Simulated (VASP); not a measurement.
```
CELL_PARAMETERS angstrom
4.11322 0.00000 0.00000
0.00000 4.93130 0.00000
0.00000 0.00000 2.71709
ATOMIC_POSITIONS crystal
Ru 0.50000 0.50000 0.50000
Ru 0.00000 0.00000 0.00000
N 0.87939 0.59116 0.00000
N 0.62061 0.09116 0.50000
N 0.12061 0.40884 0.00000
N 0.37939 0.90884 0.50000
```

Space group Pnnm; a cell that goes back to a database of computed crystals (as listed there, or changed since), not necessarily the ambient phase; computed pressure about −3 GPa in this cell.

Theory: Kohn-Sham DFT of a periodic cell, PBE, VASP PAW PBE potentials, recommended (VASP 6.6.1).

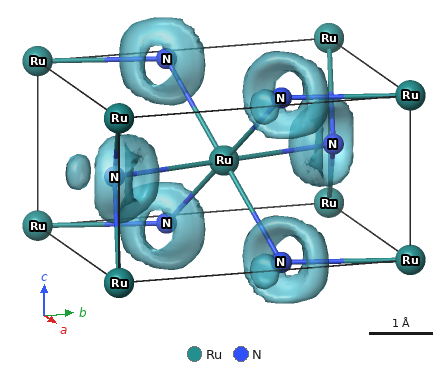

RuN₂. Isosurface of the ELF at 0.8 (cyan), seen slightly off an axis. Only the valence region is drawn (cores and ρ < 0.01 e/Å³ removed). Sticks mark near contacts.

**Identify the bonds, lone pairs and shells in this picture.**

The surface consists of two regions between bonded N–N atoms (shared pairs) and four regions wrapped around N (the valence shell of each), counted in one cell of 6 atoms. Regions shared between cells count once. Profiles from the grid: N–N (1.34 Å): the ELF peaks at about 0.90 between the atoms, as expected for a covalent bond. Ru–N (2.08 Å): the ELF peaks at about 0.90 in the valence shell of N, 0.6 Å from its nucleus, and is about 0.25 at the midpoint.

Timing: the PBE single point behind this (6 atoms in its input) took 2.5 min on one MPI rank of Intel Xeon Platinum 8259CL (Skylake/Cascade Lake). The command was `mpirun -np 1 vasp_std > vasp.out`. The host was shared with other jobs.
